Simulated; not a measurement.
## Electronic structure of Si in real space

The calculation's input:

```
crystal:
  lattice:
    - [0.0, 2.71547, 2.4982324]
    - [2.71547, 0.0, 2.4982324]
    - [2.71547, 2.71547, 0.0]
  atoms:
    - { symbol: Si, position: [0.5, 0.5, 0.5] }
    - { symbol: Si, position: [0.75, 0.75, 0.75] }
basis:
  ecutwfc: 500
kpoints:
  mp_grid: { grid: [10, 10, 10] }
hamiltonian:
  xc: r2scan
scf:
  occupations: { method: gaussian, width: 0.05 }
output:
  forces: true
  stress: true
  eigenvalues: true
  write_density: true
  write_potential: true
  elf: true
  volumetric_format: npy
```

Launched as:

```sh
dft run input.yaml --threads 1 --pin off --max-ram 2560MiB --backend cpu --events-out ev --progress --plain --runs-dir out
```

Below, planes, directions and counts refer to the conventional cell (a = 3.84 Å, b = 3.84 Å, c = 5.00 Å, α = 90.00°, β = 90.00°, γ = 90.00°).

Space group I4₁/amd; changed on purpose from its base cell (strain +0.000 along x and y, -0.080 along z, atoms carried along); computed pressure about 10 GPa in this cell.

All numbers below come from DFT r2SCAN, scalar-relativistic, plane waves, PAW.

Core electrons are frozen (PAW), and the valence fields are smoothed inside the atomic spheres.

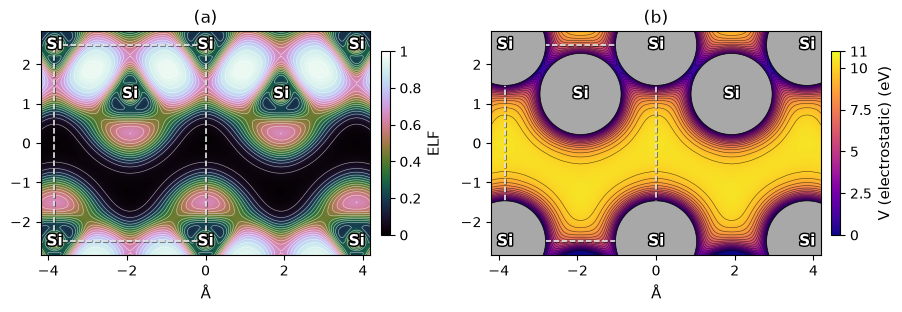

Figure 1. (a) ELF; (b) electrostatic potential energy of an electron on the (010) plane of the conventional cell. Grey discs cover the atomic cores in the potential map.

> Interpret the plot.

- Atoms in the plane: Si.
- Si–Si (2.29 Å): the ELF peaks at about 0.95 between the atoms.
- Outside the cores the potential energy rises away from the atoms and is highest about 2.3 Å from the nearest atoms; its zero is arbitrary.

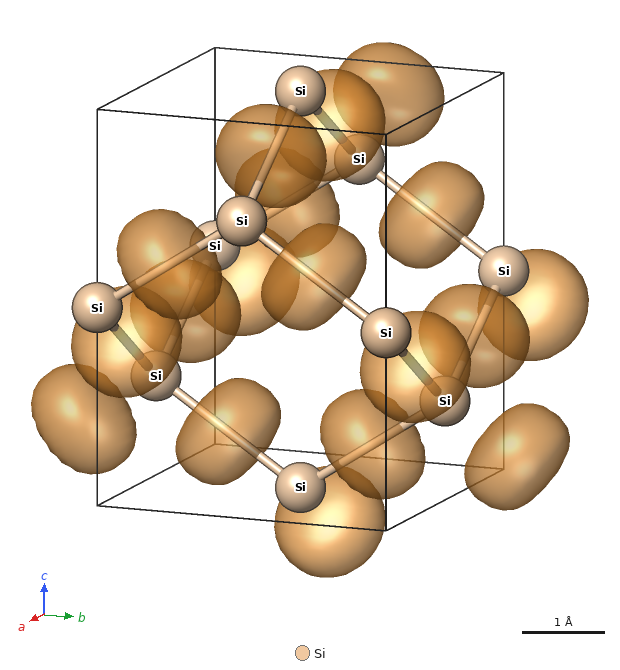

Figure 2. Isosurface of the electron localisation function at 0.8 (orange), seen slightly off an axis. Only the valence region is drawn (cores and ρ < 0.01 e/Å³ removed). Sticks mark near contacts.

> Identify the bonds, lone pairs and shells in this picture.

The ELF exceeds this value in eight regions between bonded Si–Si atoms, counted in one cell of 4 atoms. Any copies at cell faces, edges or corners count once.

> Does the calculation give a band gap?

It has no gap at the Fermi level at this level of theory.

Time and hardware: the r2SCAN single point behind this (2 atoms in its input) took 4.6 s of wall time on one thread of AMD EPYC 7R43 (Zen 3), with a peak memory of 0.47 GiB. The host was shared, so the time is rough. The program was a development build.
